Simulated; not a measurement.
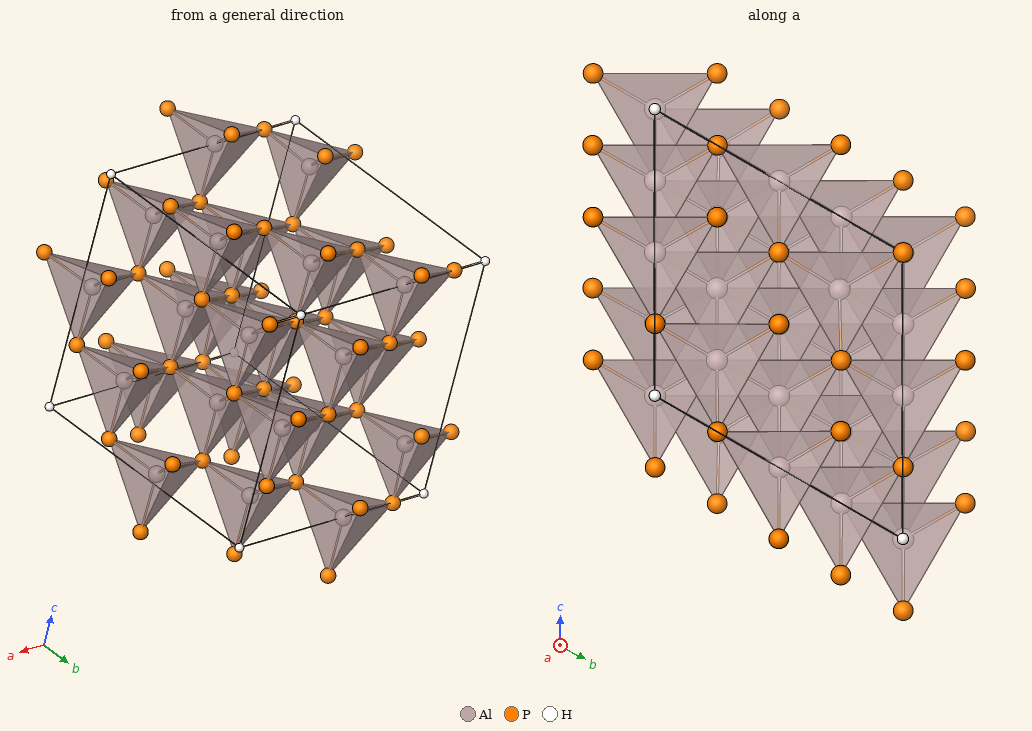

View from a general direction and along the a axis, drawn as a polyhedral model. Lines trace the edges of the simulation cell. Some neighbours outside the box are added.

Bonds shown: Al–P up to 2.96 Å, H–P up to 1.68 Å (cut-off distances).

The composition is Al$_{16}$P$_{16}$H.

### What does the coordination shell of H look like?

One P.

### How many neighbours does Al have, and of what kind?

Four P in a distorted tetrahedral arrangement.

### Describe the bonded network.

The bonds build a three-dimensional framework.

It derives from a structure listed in the Materials Project, repeated into a supercell with a point defect put in. Later steps of the study changed the cell or its atoms. The atoms were relaxed in a fixed cell with DFT PBEsol, scalar-relativistic, plane waves, PAW.

A run of the PBEsol relaxation behind this (33 atoms in its input) took 8 min of wall time on 4 threads of Arm Neoverse N1, with a peak memory of 1.6 GiB. The host was shared, and the program was a development build.
